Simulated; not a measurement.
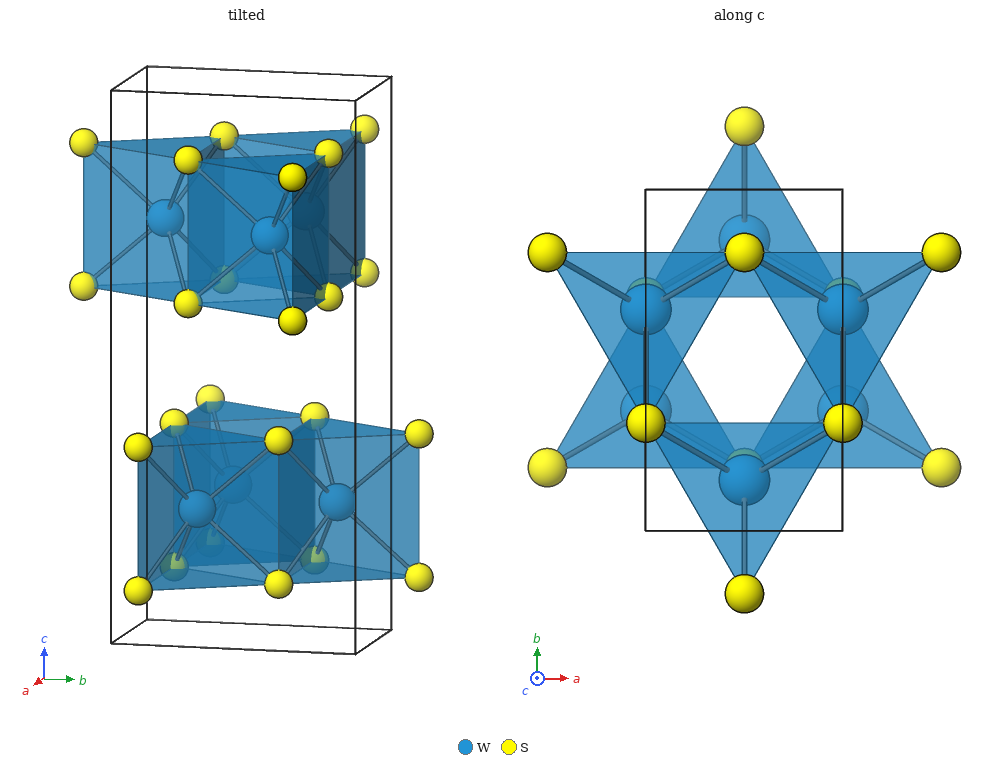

The image is a polyhedral drawing of a crystal, viewed slightly off an axis and along the c axis. The lines enclose the conventional unit cell; boundary atoms appear with their images. A few atoms beyond the faces are included.

State composition, symmetry and coordination.

The formula is WS2. It is base-centred orthorhombic, space group Cmcm (No. 63). The cell comprises 4 formula units: 4 W, 8 S. The polyhedra are WS6 trigonal prisms; they share edges. The coordination shell of W holds six S in a trigonal prismatic arrangement. Each S atom is coordinated by three W in a trigonal pyramidal arrangement. Not all metal-metal contacts are counted. The bonds build WS2 layers parallel to (001).

The starting point was a structure as deposited in the Crystallography Open Database. The cell was then strained or its atoms displaced on purpose. It was the input of a calculation with the program.

A run of the PBE+D3(BJ) single point behind this (6 atoms in its input) took 9.6 s of wall time on 2 threads of Arm Neoverse V2, with a peak memory of 0.58 GiB. The host was shared, so the time is rough. The program was a development build.
